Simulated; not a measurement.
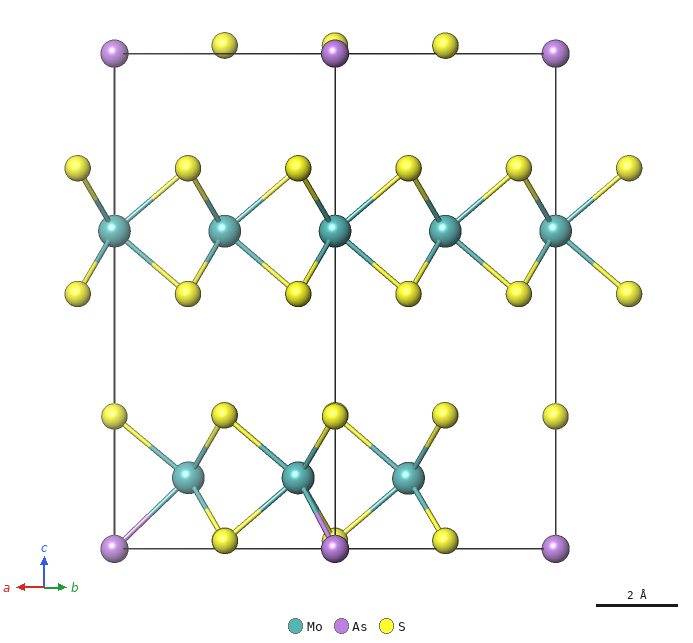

We look at a ball-and-stick model of the crystal along [110]. The lines enclose the cell (the run's own, in a reduced setting); boundary atoms appear with their images. A few atoms beyond the faces are included.

The box has a = 6.338 Å, b = 8.384 Å, c = 12.324 Å, α = 90.00°, β = 90.00°, γ = 100.89°.

The composition is Mo12AsS23.

> What is S bonded to?

Each S has three Mo in a trigonal pyramidal arrangement at about 2.4 Å.

> What is the topology of the bonding, in broad terms?

The bonds build MoS2 and Mo6AsS11 layers parallel to (001).

Source of the structure: a structure as deposited in the Crystallography Open Database, repeated into a supercell with a point defect put in. The atoms were relaxed in a fixed cell with DFT, PBE, plane-wave PAW, scalar-relativistic.

The run behind this (36 atoms in its input) took 2.2 min of wall time on 4 threads of Intel Xeon 6975P-C (Granite Rapids), with a peak memory of 3.7 GiB. The host was shared, so the time is rough. The program was a development build.
